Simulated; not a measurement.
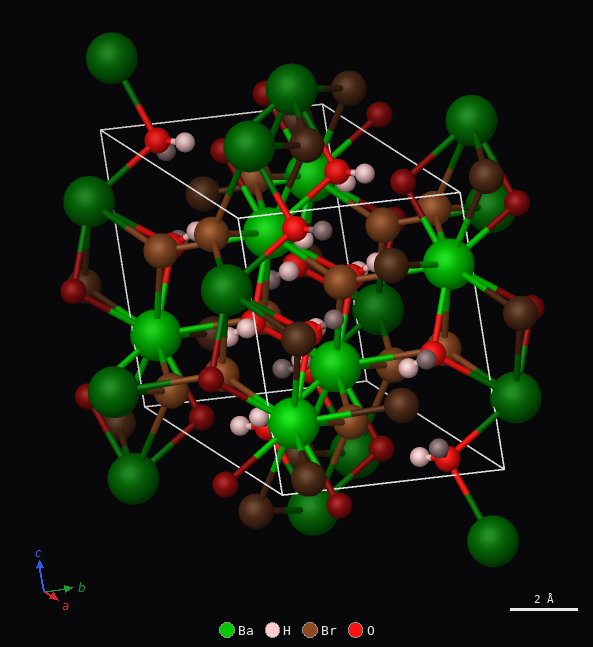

The image is a ball-and-stick drawing of a crystal, viewed slightly off an axis. One conventional unit cell is outlined, and atoms on its boundary appear in each equivalent place. Every bond is drawn to its end, so some atoms lie outside the box, in fainter colours.

The box has a = 10.579 Å, b = 7.268 Å, c = 8.492 Å, α = 90.00°, β = 113.62°, γ = 90.00°.

The composition is BaH₄Br₂O₂.

Identify the Bravais lattice.

Answer. Base-centred monoclinic.

How many neighbours does Br have, and of what kind?

Answer. Three Ba at about 3.4 to 3.6 Å.

What are the neighbours of H?

Answer. One O at about 1.0 Å.

Describe the bonded network.

Answer. With all bonds counted the structure is a three-dimensional framework. Leaving out the bonds to Ba, what remains is separate H2O groups.

The structure comes from a structure listed in the Materials Project. Earlier steps of the study may have refined or changed the cell and positions. It went into a calculation with the program.

The run behind this (18 atoms in its input) took 60 s on one thread of Arm Neoverse V1. Command: `dft run input.yaml --threads 1 --pin off --max-ram 2560MiB --backend cpu --events-out ev --progress --plain --runs-dir out`. The host was shared with other jobs. The program was a development build.
